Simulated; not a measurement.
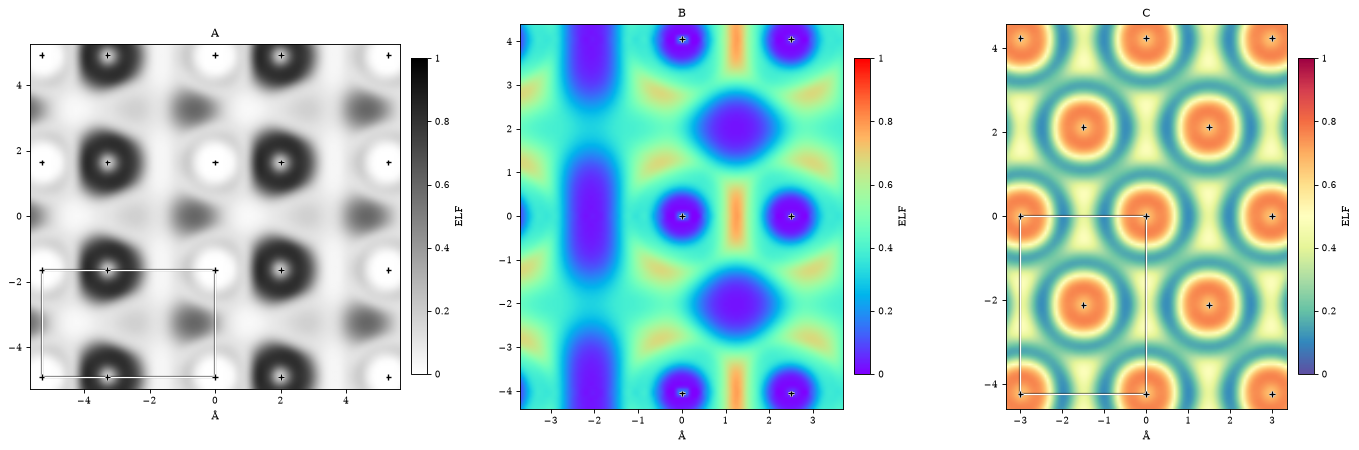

The electron localisation function of 3 systems, each on a plane through atoms (crosses mark nuclei in the plane).

Method: DFT PBE, scalar-relativistic, plane waves, PAW.

System 1: V, the (11̄0) plane of the conventional cell. Space group Im-3m; a cell that goes back to a database of computed crystals (as listed there, or changed since), not necessarily the ambient phase; computed without spin polarisation.

System 2: ZnO, the (11̄0) plane of the conventional cell. Space group P6₃mc; a cell that goes back to a database of computed crystals (as listed there, or changed since), not necessarily the ambient phase.

```
CELL_PARAMETERS angstrom
3.27943 0.00000 0.00000
-1.63971 2.84007 0.00000
0.00000 0.00000 5.29488
ATOMIC_POSITIONS crystal
Zn 0.33333 0.66667 0.99794
Zn 0.66667 0.33333 0.49794
O 0.33333 0.66667 0.37706
O 0.66667 0.33333 0.87706
```

System 3: Ge, the (11̄0) plane of the conventional cell. Space group P6₃/mmc; a cell that goes back to a database of computed crystals (as listed there, or changed since), not necessarily the ambient phase.

```yaml
crystal:
  lattice:
    - [4.05816, 0.00000, 0.00000]
    - [-2.02908, 3.51447, 0.00000]
    - [0.00000, 0.00000, 6.69253]
  atoms:
    - { symbol: Ge, position: [0.66667, 0.33333, 0.06279] }
    - { symbol: Ge, position: [0.33333, 0.66667, 0.56279] }
    - { symbol: Ge, position: [0.66667, 0.33333, 0.43721] }
    - { symbol: Ge, position: [0.33333, 0.66667, 0.93721] }
```

Which map belongs to which system?

Answer. Panel A is system 2, ZnO: the plane holds Zn and O. Zn–O (2.01 Å): the ELF peaks at about 0.85 in the valence shell of O, 0.6 Å from its nucleus, and is about 0.25 at the midpoint; no shared electron pair shows on this line. Panel B is system 3, Ge: the plane holds Ge. Ge–Ge (2.51 Å): the ELF peaks at about 0.80 between the atoms. Panel C is system 1, V: the plane holds V. V–V (2.60 Å): the ELF is about 0.25 at the midpoint (no localised pair shows between them).

Cost: 3 timed runs behind this (PBE cell relaxation) took 5.3 to 38 s of wall time each, on one thread of various Arm Neoverse and Intel Xeon processors. Launch command: `dft run input.yaml --threads 1 --pin off --max-ram 2560MiB --backend cpu --events-out ev --progress --plain --runs-dir out`. The hosts were shared, so the times are rough. The program was a development build.
